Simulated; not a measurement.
Input file:

```
crystal:
  lattice:
    - [6.970454917, 0.0, 0.0]
    - [-3.4852274584, 6.036591034, 0.0]
    - [0.0, 0.0, 3.7650501655]
  atoms:
    - { symbol: Sr, position: [0.66578329, 0.0, 0.0] }
    - { symbol: Sr, position: [0.33421671, 0.33421671, 0.0] }
    - { symbol: Sr, position: [0.0, 0.66578329, 0.0] }
hamiltonian:
  xc: pbe
  pseudopotentials: { kind: paw }
kpoints:
  mp_grid: { grid: [5, 5, 7] }
scf:
  occupations: { method: fermi_dirac, width: 0.05 }
output:
  forces: true
  stress: true
  eigenvalues: true
  write_density: true
  write_potential: true
  elf: true
  volumetric_format: npy
```

Command:

```sh
dft run input.yaml --threads 2 --pin off --max-ram 5120MiB --backend cpu --events-out ev --progress --plain --runs-dir out
```

Space group P-62m; a cell that goes back to a database of computed crystals (as listed there, or changed since), not necessarily the ambient phase.

Method: Kohn-Sham DFT of a periodic cell, PBE, built-in PAW.

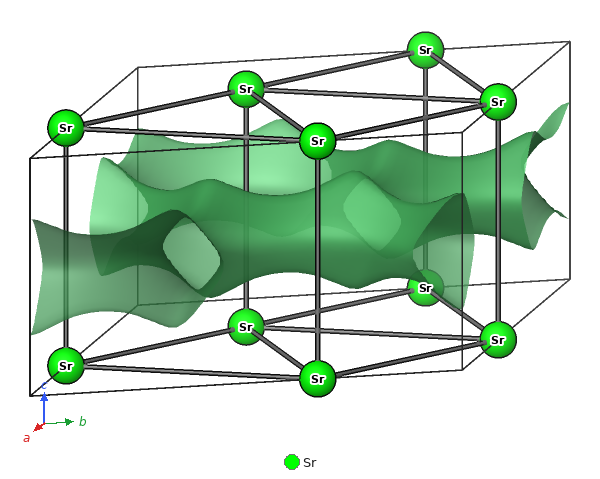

Sr. Isosurface of the electron localisation function at 0.55 (green), seen slightly off an axis. Only the valence region is drawn (cores and ρ < 0.01 e/Å³ removed). Sticks mark near contacts.

Where are the electrons localised?

The surface consists of sheets that run through the cell in two directions, counted in one cell of 3 atoms. Any copies at cell faces, edges or corners count once. There are no localised bonds or lone pairs at this value.

Values along some short contacts:
Sr–Sr (3.77 Å): the ELF is about 0.05 at the midpoint (no localised pair shows between them). Sr–Sr (4.02 Å): the ELF is about 0.15 at the midpoint; no localised pair shows between them.

Run time: the PBE single point behind this (3 atoms in its input) took 5.8 s of wall time on 2 threads of Arm Neoverse V1, with a peak memory of 0.36 GiB. The host was shared, so the time is rough. The program was a development build.
